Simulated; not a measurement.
## Run report: Si₈O₁₅, nudged elastic band (part 3 of 3)

The same run, continued: Si₈O₁₅ (defect cell, 23 atoms in the cell); DFT PBE-D3(BJ), scalar-relativistic, plane waves, PAW, PAW set soft_1, no spin polarisation; cutoff 420 eV, 2×2×2 k-mesh, Fermi–Dirac smearing of 0.05 eV. The structure derives from an entry of the Crystallography Open Database. It belongs to a series of runs on one base structure; here: band between the two ends.

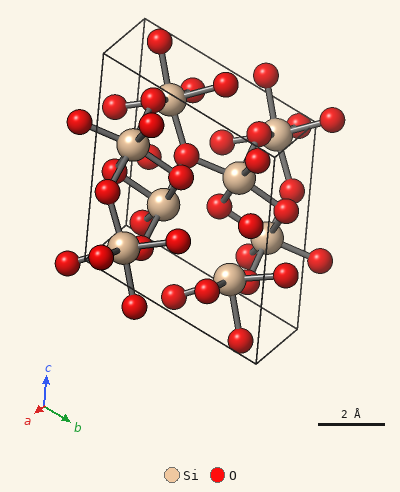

Fig. 1: The input geometry (ball-and-stick view of the reduced cell, seen slightly off an axis; bonded neighbours outside the cell are drawn too). An atom can appear more than once, as a periodic image.

Output, continued
```
  k-point 7: bands = ["-11.5467", "-11.4101", "-10.2175", "-10.1114", "-9.8649", "-9.4161", "-9.1540", "-9.0340", "-9.0141", "-8.6739", "-8.5185", "-8.2266", "-8.1982", "-8.0081", "-7.8832", "-0.2304", "0.0071", "0.3685", "1.1622", "1.3158", "1.7878", "1.8576", "2.0652", "2.4699", "2.6363", "3.1144", "3.3770", "3.5408", "3.6088", "3.8163", "4.1004", "4.3954", "4.6071", "4.6387", "5.0788", "5.1095", "5.3554", "5.8241", "6.0095", "6.0168", "6.3243", "6.4065", "6.4614", "6.4772", "6.6560", "6.7755", "7.0354", "7.0881", "7.1853", "7.7418", "7.7709", "8.0462", "8.0554", "8.1708", "8.5712", "8.8195", "8.9038", "9.1226", "9.2622", "9.4732", "13.3888", "13.7341", "16.6159", "17.1940", "17.6531", "17.9679", "18.1567", "18.4641", "18.6494", "18.7891", "19.0839", "19.5009", "19.6377", "20.1341", "20.3623", "20.5884", "20.9526", "21.2218", "21.4001", "21.4815", "21.7370", "21.8452", "21.8711", "22.5254"]
this run last wrote the band of iteration 10 to [file]
--- NEB band (5 images, 10 band iterations, 540 SCF iterations) ---
  forward barrier  = 4.151231 eV
  backward barrier = 4.150905 eV
  lagrangian_above_aufbau_ev (what the smearing adds, to first order; not taken off the barriers): saddle image -0.016107 eV, end points -0.000000 and -0.000000 eV
  climbing image's point = a first-order saddle point (lowest curvatures found: -15.11 and 4.90 eV/Å²)
  energies are F+E_penalty+E_count in eV, relative to image 0
  image     s (Å)  Δ vs image 0  max|band force component| (eV/Å)
      0    0.0000      0.000000                                 —
      1    0.6585      1.729772                          1.423e-2
  *   2    1.3171      4.151231                          2.583e-2
      3    1.9784      1.715088                          1.634e-2
      4    2.6399      0.000327                                 —
  saddle-point geometry (image 2):
  cell:  # Å, volume = 185.8453 Å³
    - [0.0, 5.0462, 4.4946]
    - [4.097, 0.0, 4.4946]
    - [4.097, 5.0462, 0.0]
  atoms:
    - { symbol: Si, position: [0.21009263677714618, 0.034581145592258875, 0.9480579433383376] }
    - { symbol: Si, position: [0.2653163716979602, 0.4502271290344796, 0.05068223190529941] }
    - { symbol: Si, position: [0.7890540710132248, 0.9636524350108953, 0.05282255600616448] }
    - { symbol: Si, position: [0.20290376335213367, 0.04257268051378181, 0.45402499041222427] }
    - { symbol: O, position: [0.49949293372885895, 0.4997868569389289, 0.00018232453051586495] }
    - { symbol: O, position: [0.26772902861099124, 0.14224222314263305, 0.6182731667881645] }
    - { symbol: O, position: [0.3600786321510872, 0.7141200731778568, 0.5256593857529087] }
    - { symbol: O, position: [0.45965960458230987, 0.1047175082385286, 0.1580554945300891] }
    - { symbol: O, position: [0.10366417086646595, 0.9714603029418144, 0.2851948675187824] }
    - { symbol: O, position: [0.23284833682194922, 0.3451048758713205, 0.876565916449273] }
    - { symbol: O, position: [0.12137930125020613, 0.7846039236409711, 0.9851223905581359] }
    - { symbol: O, position: [0.038090579011366255, 0.38080390607378944, 0.34856605764453785] }
    - { symbol: Si, position: [0.6930561809902679, 0.551463129529777, 0.46643583525123955] }
    - { symbol: Si, position: [0.7958195840042044, 0.9559682882481075, 0.546985727656025] }
    - { symbol: Si, position: [0.30587245445103545, 0.44701936436195827, 0.5347013369268809] }
    - { symbol: Si, position: [0.7343495111270166, 0.5475164540138955, 0.9503963975100563] }
    - { symbol: O, position: [0.8951764368949036, 0.027065655433713864, 0.7157585100478545] }
    - { symbol: O, position: [0.7656631957885693, 0.6536282157764259, 0.1245263763115666] }
    - { symbol: O, position: [0.8775877301097381, 0.2136577328771409, 0.015861827519104588] }
    - { symbol: O, position: [0.9607498114532235, 0.617650215123201, 0.6522629440749037] }
    - { symbol: O, position: [0.7310279751937441, 0.8564196466082306, 0.3825822114793519] }
    - { symbol: O, position: [0.6387145511441595, 0.28452937456404426, 0.4751006132222801] }
    - { symbol: O, position: [0.5391712939794377, 0.8944623982862465, 0.8426593895663075] }
```

The last band as extended XYZ (Å, eV, eV/Å)
```
23
Lattice="0.0000 5.0462 4.4946 4.0970 0.0000 4.4946 4.0970 5.0462 0.0000" Properties=species:S:1:pos:R:3:forces:R:3 image=0 energy=-13621.12603
Si    4.0883    5.8048    1.1069   -0.0002  -0.0036  -0.0005
Si    1.9989    1.7620    3.4327    0.0074  -0.0049  -0.0143
Si    4.0829    4.2796    7.8381    0.0022   0.0036   0.0027
Si    2.0542    3.2714    1.1280    0.0009   0.0024  -0.0048
O     3.0077    3.1245    4.1288   -0.0053  -0.0028   0.0041
O     3.1446    4.4493    1.8793    0.0010   0.0005   0.0053
O     5.0649    4.4513    4.8381   -0.0030   0.0013  -0.0009
O     1.0751    3.1097    2.6104   -0.0070  -0.0011   0.0001
O     5.1911    1.9236    4.8419   -0.0016  -0.0024   0.0013
O     5.0333    5.6341    2.5904    0.0019   0.0002   0.0016
O     7.2397    5.6321    4.1326   -0.0008  -0.0020  -0.0034
O     2.9794    1.9379    1.8976   -0.0020  -0.0015   0.0073
Si    4.1411    5.8788    5.5797    0.0035   0.0014  -0.0028
Si    6.1384    6.8015    7.8505    0.0023  -0.0033   0.0041
Si    4.1060    4.2861    3.3571    0.0050   0.0072   0.0004
Si    6.1686    8.3562    5.5988    0.0069   0.0127   0.0152
O     3.0156    8.1373    4.1260   -0.0002  -0.0006  -0.0023
O     3.1546    4.4657    6.3605   -0.0110  -0.0111  -0.0021
O     0.9429    4.4273    4.8341    0.0001   0.0005   0.0021
O     5.2017    8.1576    7.0751   -0.0004   0.0033  -0.0056
O     5.0513    5.6436    7.0928    0.0026  -0.0036   0.0000
O     3.1532    5.6488    4.1151    0.0015  -0.0014  -0.0033
O     7.0546    6.9642    6.3324   -0.0038   0.0053  -0.0042
23
Lattice="0.0000 5.0462 4.4946 4.0970 0.0000 4.4946 4.0970 5.0462 0.0000" Properties=species:S:1:pos:R:3:forces:R:3 image=1 energy=-13619.39626
Si    4.0433    5.8435    1.0857   -0.0256  -0.1136  -0.0269
Si    2.0014    1.6437    3.3120   -0.5431   0.2676   0.7951
Si    4.1447    4.2663    7.8465   -0.2961   0.0299  -0.1435
Si    2.0473    3.2829    1.1092   -0.0494  -0.3414   0.1224
O     2.5476    2.8471    4.3055    3.5838   2.3449  -1.3090
O     3.1234    4.4507    1.8745   -0.0958  -0.2473   0.3199
O     5.0472    4.4107    4.8052   -0.3928  -0.5397  -0.0912
O     1.0637    3.1050    2.5550   -0.2506  -0.1967   0.2173
O     5.1639    1.9456    4.8284   -0.0350  -0.2218   0.0534
O     5.0110    5.6059    2.5714   -0.1055  -0.0466  -0.1126
O     7.2394    5.5912    4.0961   -0.2370  -0.0435   0.2601
O     2.9756    1.9486    1.9020   -0.2442  -0.1194   0.2248
Si    4.2434    5.9455    5.5450    0.3942   0.6039  -0.2811
Si    6.1633    6.7670    7.8751   -0.1127  -0.1744   0.0986
Si    4.0712    4.3007    3.3611    0.2234   0.3378  -0.0902
Si    6.1345    8.4648    5.7416   -0.1565  -0.3843  -0.0540
O     3.0393    8.1221    4.1366   -0.1825  -0.1506   0.0135
O     3.1817    4.4842    6.3738   -0.2035  -0.1563   0.0356
O     0.9311    4.4818    4.8897   -0.2212  -0.2999  -0.0322
O     5.1754    8.1564    7.1165   -0.3611   0.0262   0.2410
O     5.0798    5.6231    7.1276   -0.1235  -0.0711   0.0213
O     3.1158    5.5777    4.1252   -0.1242  -0.4195  -0.1030
O     7.0785    6.9737    6.4117   -0.4414  -0.0842  -0.1593
23
Lattice="0.0000 5.0462 4.4946 4.0970 0.0000 4.4946 4.0970 5.0462 0.0000" Properties=species:S:1:pos:R:3:forces:R:3 image=2 energy=-13616.97480
Si    4.0259    5.8443    1.0997   -0.0069  -0.0047  -0.0100
Si    2.0522    1.5946    3.2161   -0.0114  -0.0074  -0.0093
Si    4.1645    4.2483    7.8777    0.0046   0.0006   0.0062
Si    2.0346    3.3150    1.1033    0.0055   0.0024  -0.0039
O     2.0484    2.5215    4.4914   -0.0046   0.0163  -0.0083
O     3.1158    4.4709    1.8427   -0.0019   0.0037   0.0020
O     5.0794    4.4696    4.8281   -0.0006   0.0000   0.0016
O     1.0766    3.1171    2.5366   -0.0006  -0.0040  -0.0028
O     5.1485    1.9623    4.8323   -0.0008   0.0021   0.0016
O     5.0052    5.5983    2.5977    0.0006  -0.0023   0.0084
O     7.2506    5.5836    4.0720    0.0012  -0.0011   0.0018
O     2.9882    1.9511    1.8828    0.0043   0.0045   0.0079
Si    4.1703    5.8510    5.5936   -0.0018  -0.0036  -0.0002
Si    6.1576    6.7761    7.8736   -0.0060  -0.0070   0.0082
Si    4.0221    4.2417    3.3839    0.0069  -0.0034  -0.0028
Si    6.1369    8.5016    5.7615    0.0224  -0.0259   0.0115
O     3.0434    8.1291    4.1451   -0.0006  -0.0015  -0.0016
O     3.1881    4.4921    6.3791   -0.0076   0.0071  -0.0018
O     0.9403    4.5085    4.9047   -0.0004   0.0010   0.0017
O     5.2028    8.1396    7.0943   -0.0022   0.0049  -0.0028
O     5.0762    5.6195    7.1349    0.0023   0.0021  -0.0038
O     3.1122    5.6205    4.1496   -0.0012   0.0016  -0.0010
O     7.1170    6.9730    6.4436   -0.0011   0.0148  -0.0025
23
Lattice="0.0000 5.0462 4.4946 4.0970 0.0000 4.4946 4.0970 5.0462 0.0000" Properties=species:S:1:pos:R:3:forces:R:3 image=3 energy=-13619.41094
Si    4.0466    5.8259    1.1312    0.3010  -0.0368   0.1448
Si    2.0564    1.6302    3.2365    0.1694   0.3578   0.0601
Si    4.1475    4.2491    7.8917    0.0241   0.1074   0.0233
Si    2.0288    3.3242    1.1021    0.1118   0.1706  -0.0925
O     1.5459    2.1952    4.6759   -3.5998  -2.3296   1.2993
O     3.1122    4.4679    1.8500    0.1222   0.0766  -0.0231
O     5.0757    4.5127    4.8525    0.1234   0.4231   0.1024
O     1.1145    3.1170    2.5676    0.4363   0.0957   0.1502
O     5.1526    1.9692    4.8409    0.1818   0.1526  -0.0137
O     5.0112    5.6071    2.6035    0.1984   0.1626  -0.0311
O     7.2602    5.6104    4.0877    0.2247   0.3020   0.0363
O     3.0162    1.9346    1.8605    0.3626  -0.0187  -0.2399
Si    4.1215    5.7920    5.6162   -0.2177  -0.3442   0.0869
Si    6.1447    6.8083    7.8681    0.0494   0.3397  -0.1184
Si    3.9486    4.1467    3.4325   -0.3925  -0.6089   0.2803
Si    6.1888    8.4495    5.6658    0.5542  -0.2945  -0.7956
O     3.0279    8.1458    4.1490    0.0358   0.2241  -0.0531
O     3.1818    4.4849    6.4054    0.0997   0.0519   0.1170
O     0.9519    4.5005    4.8810    0.2377   0.0403  -0.2559
O     5.2157    8.1427    7.0756    0.2463   0.1225  -0.2193
O     5.0686    5.6401    7.1031    0.0967   0.2542  -0.3205
O     3.1447    5.6799    4.1723    0.3932   0.5449   0.0912
O     7.1292    6.9863    6.4240    0.2412   0.2067  -0.2285
23
Lattice="0.0000 5.0462 4.4946 4.0970 0.0000 4.4946 4.0970 5.0462 0.0000" Properties=species:S:1:pos:R:3:forces:R:3 image=4 energy=-13621.12571
Si    4.1093    5.8115    1.1389   -0.0059   0.0036  -0.0009
Si    2.0246    1.7391    3.3818   -0.0026  -0.0217  -0.0202
Si    4.1028    4.2869    7.8707    0.0031   0.0002  -0.0005
Si    2.0536    3.2893    1.1277   -0.0045   0.0079  -0.0072
O     1.0843    1.9195    4.8503    0.0170   0.0108  -0.0161
O     3.1407    4.4480    1.8854    0.0054   0.0025   0.0007
O     5.0380    4.4420    4.8631    0.0034  -0.0031  -0.0065
O     1.1360    3.1276    2.6446    0.0057  -0.0082   0.0161
O     5.1761    1.9535    4.8513    0.0017   0.0028   0.0082
O     5.0382    5.6267    2.6178    0.0029   0.0101  -0.0039
O     7.2485    5.6633    4.1439   -0.0023   0.0056   0.0008
O     2.9897    1.9341    1.9032   -0.0027  -0.0020   0.0064
Si    4.0843    5.8049    5.6212   -0.0029  -0.0086   0.0098
Si    6.1376    6.8198    7.8496   -0.0090  -0.0029   0.0002
Si    4.0563    4.2181    3.3953   -0.0119  -0.0148   0.0021
Si    6.1932    8.3276    5.5432   -0.0102   0.0165   0.0256
O     3.0002    8.1674    4.1359    0.0041   0.0044   0.0002
O     3.1579    4.4569    6.3871   -0.0024  -0.0014  -0.0022
O     0.9520    4.4590    4.8451   -0.0024  -0.0008   0.0009
O     5.2124    8.1539    7.0799    0.0041   0.0001  -0.0027
O     5.0467    5.6420    7.0984   -0.0026   0.0008  -0.0023
O     3.1266    5.6392    4.1398    0.0037  -0.0037  -0.0079
O     7.1164    6.9808    6.3675    0.0084   0.0019  -0.0006
```

This output came from the following input.

Input file
```yaml
crystal:
  lattice:
    - [0.0, 5.0462, 4.4946]
    - [4.097, 0.0, 4.4946]
    - [4.097, 5.0462, 0.0]
  atoms:
    - { symbol: Si, position: [0.19936911, 0.04690668, 0.95095751] }
    - { symbol: Si, position: [0.31250025, 0.45123359, 0.03667155] }
    - { symbol: Si, position: [0.79770663, 0.94619127, 0.05037906] }
    - { symbol: Si, position: [0.19893423, 0.05204268, 0.44934888] }
    - { symbol: O, position: [0.40183027, 0.51679079, 0.217341] }
    - { symbol: O, position: [0.26615438, 0.15197502, 0.61555732] }
    - { symbol: O, position: [0.36114333, 0.71527731, 0.52095912] }
    - { symbol: O, position: [0.46729946, 0.11347745, 0.1489429] }
    - { symbol: O, position: [0.09571219, 0.98154845, 0.28549391] }
    - { symbol: O, position: [0.23216301, 0.34417404, 0.88434868] }
    - { symbol: O, position: [0.134249, 0.78520365, 0.98185908] }
    - { symbol: O, position: [0.03950159, 0.38268833, 0.34453196] }
    - { symbol: Si, position: [0.69782524, 0.5436074, 0.46716874] }
    - { symbol: Si, position: [0.79811747, 0.94854305, 0.5497229] }
    - { symbol: Si, position: [0.29704666, 0.44987563, 0.55232088] }
    - { symbol: Si, position: [0.69798776, 0.54768744, 0.95794979] }
    - { symbol: O, position: [0.89725741, 0.02074377, 0.71531161] }
    - { symbol: O, position: [0.76505665, 0.65008827, 0.11989685] }
    - { symbol: O, position: [0.86137532, 0.21416215, 0.01598551] }
    - { symbol: O, position: [0.96054068, 0.61359373, 0.65604666] }
    - { symbol: O, position: [0.73176508, 0.84630582, 0.38662102] }
    - { symbol: O, position: [0.63268002, 0.28288339, 0.48674408] }
    - { symbol: O, position: [0.53353054, 0.87535718, 0.84654797] }
basis:
  ecutwfc: 420.0
kpoints:
  mp_grid: { grid: [2, 2, 2] }
hamiltonian:
  xc: pbe
  dispersion: d3bj
  pseudopotentials: { kind: paw, paw: { folder: soft_1 } }
scf:
  occupations: { method: fermi_dirac, width: 0.05 }
  lower_state_search: "off"
neb:
  images: 3
  f_tol: 0.03
  initial_path: idpp
  max_iterations: 80
  final_atoms:
    - { symbol: Si, position: [0.20101821, 0.05236806, 0.95063819] }
    - { symbol: Si, position: [0.30144181, 0.45096644, 0.0431974] }
    - { symbol: Si, position: [0.79963562, 0.95150695, 0.04989979] }
    - { symbol: Si, position: [0.20074112, 0.05015158, 0.45108622] }
    - { symbol: O, position: [0.59742994, 0.48171527, -0.21705432] }
    - { symbol: O, position: [0.26718353, 0.15230357, 0.61428031] }
    - { symbol: O, position: [0.36628009, 0.71570501, 0.51398419] }
    - { symbol: O, position: [0.46545378, 0.12293861, 0.15434666] }
    - { symbol: O, position: [0.10154674, 0.9778149, 0.28558069] }
    - { symbol: O, position: [0.23387886, 0.34855644, 0.88116667] }
    - { symbol: O, position: [0.13753436, 0.78444644, 0.98476347] }
    - { symbol: O, position: [0.0384961, 0.38495181, 0.34477331] }
    - { symbol: Si, position: [0.70205838, 0.54860821, 0.4482941] }
    - { symbol: Si, position: [0.79992607, 0.94652137, 0.55154984] }
    - { symbol: Si, position: [0.30061912, 0.45479826, 0.53527161] }
    - { symbol: Si, position: [0.68597436, 0.54733677, 0.96430159] }
    - { symbol: O, position: [0.90320571, 0.01698421, 0.71531939] }
    - { symbol: O, position: [0.76674105, 0.65430905, 0.11647091] }
    - { symbol: O, position: [0.86462358, 0.21334957, 0.01901229] }
    - { symbol: O, position: [0.95939864, 0.61579932, 0.65645712] }
    - { symbol: O, position: [0.73280125, 0.84652526, 0.3852771] }
    - { symbol: O, position: [0.63771778, 0.28334629, 0.47979139] }
    - { symbol: O, position: [0.53154393, 0.88514659, 0.85184209] }
  order_check: true
```

Launched with:
```bash
dft run input.yaml --threads 1 --pin off --max-ram 3072MiB --backend cpu --events-out ev --progress --plain --runs-dir out
```

Key numbers

```json
{"quantity": "outcome", "value": "converged"}
{"quantity": "highest image above the start", "value": "4.151 eV"}
{"quantity": "highest image above the end", "value": "4.151 eV"}
{"quantity": "electrons treated", "value": "122"}
{"quantity": "hardware", "value": "1 thread of Intel Xeon (Granite Rapids), 32 GiB of memory available, shared host"}
{"quantity": "wall time", "value": "3.6 min"}
{"quantity": "peak memory", "value": "0.76 GiB"}
```

Remarks

The k-point mesh may be coarse for a cell of this size, so the results may not be converged.
